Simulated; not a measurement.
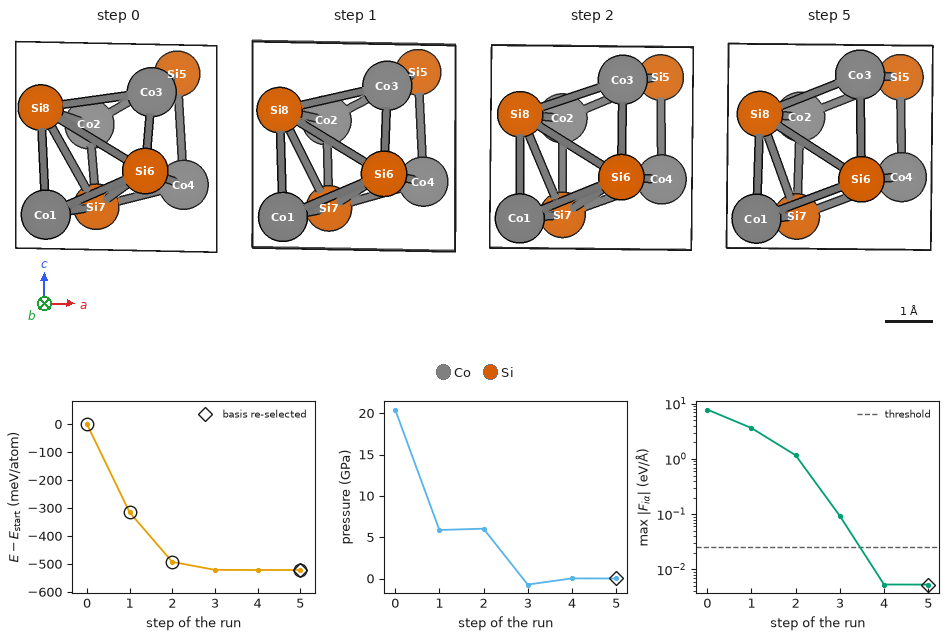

Frames of a relaxation of solid CoSi (set up in P1) (coarse preliminary run), marked on the history of the run. Style: ball-and-stick. Shown: the cell of the calculation, along the b axis.

All numbers below come from DFT PBE, scalar-relativistic, plane waves, PAW.

Input
```yaml
crystal:
  lattice:
    - [4.3681822986, 0.0053162221, -0.0463326567]
    - [0.0053162221, 4.5062938437, -0.0070291926]
    - [-0.0463326567, -0.0070291926, 4.4788170949]
  atoms:
    - { symbol: Co, position: [0.15008227, 0.1534407593, 0.164832184] }
    - { symbol: Co, position: [0.366842675, 0.8662577313, 0.6062029827] }
    - { symbol: Co, position: [0.6762501389, 0.3654430389, 0.7686850674] }
    - { symbol: Co, position: [0.8346340354, 0.6705195349, 0.3231213117] }
    - { symbol: Si, position: [0.8025467898, 0.8268927622, 0.8600740515] }
    - { symbol: Si, position: [0.6439002659, 0.1960596909, 0.3858774504] }
    - { symbol: Si, position: [0.4007074884, 0.6146022699, 0.2083063913] }
    - { symbol: Si, position: [0.1250363366, 0.3067842126, 0.6829005609] }
basis:
  ecutwfc: 420
kpoints:
  mp_grid: { grid: [6, 6, 6] }
hamiltonian:
  xc: pbe
scf:
  occupations: { method: gaussian, width: 0.2 }
  lower_state_search: "off"
output:
  forces: true
  stress: true
  eigenvalues: true
relax:
  adjacent_minimum: "off"
  f_tol: 0.025
  max_steps: 60
  cell: { stress_tol: 0.25 }
```

Run as
```bash
dft run input.yaml --threads 1 --pin off --max-ram 2560MiB --backend cpu --events-out ev --progress --plain --runs-dir out
```

> What happens along the run?

The atom that moves furthest relative to the cell is Co3 (0.41 Å roughly along [−1 0 3]). By element the largest moves are Co 0.41 Å, Si 0.39 Å. The drawn cell changes as follows: a 4.368 → 4.431 Å (+1.4 %), b 4.506 → 4.431 Å (−1.7 %), c 4.479 → 4.431 Å (−1.1 %), α 90.2° → 90.0°, β 91.2° → 90.0°, γ 89.9° → 90.0°; the volume changes by −1.3 %. Near-neighbour distances that change, for instance: Co3–Si6 1.877 → 2.433 Å, Co3–Si6 (another image) 2.877 → 2.335 Å, Co2–Si7 2.930 → 2.433 Å, Co4–Si7 1.970 → 2.432 Å. Bond angles that change, for instance: Si7–Co2–Si8 129.2° → 111.1°, Si6–Co2–Si8 154.6° → 139.4°, Si6–Co2–Si7 86.2° → 72.3°. The space group (tolerance 0.01 Å) goes from P1 (No. 1) to P2_13 (No. 198). Over 4 accepted moves (5 points after the start) the energy falls by 521 meV per atom. Largest force component: 7.8 eV/Å at the start, 0.0053 eV/Å at the end. Pressure: 20.44 GPa at the start and 0.01 GPa at the end. The SCF was repeated once at an unchanged geometry on a basis and grid sized afresh for the cell, which shifted the energy by less than 0.05 meV per atom at most. Energy changes below include the shifts from bases selected anew. From step 0 to 1: Co3 moves most (0.14 Å), volume +0.4 %, energy −315 meV per atom. From step 1 to 2: Si7 moves most (0.20 Å), volume −3.9 %, energy −177 meV per atom. From step 2 to 5: Si6 moves most (0.10 Å), volume +2.3 %, energy −28.9 meV per atom.

```csv
step,"E − E(0), meV/atom","largest force component, eV/Å","pressure, GPa","volume, Å³/atom",note
0,0.00,7.8353,20.44,11.019,
1,-315.31,3.6310,5.87,11.061,
2,-492.58,1.1664,6.03,10.628,
3,-520.98,0.0933,-0.73,10.904,
4,-521.49,0.0053,0.02,10.874,
5,-521.44,0.0053,0.01,10.874,"same geometry, new basis"
```

Limits of the set-up: an element that often carries a moment was run without spin polarisation.

Time and hardware: the PBE cell relaxation behind this (8 atoms in its input) took 6.5 min of wall time on one thread of Arm Neoverse V1, with a peak memory of 0.6 GiB. The host was shared, so the time is rough. The program was a development build.
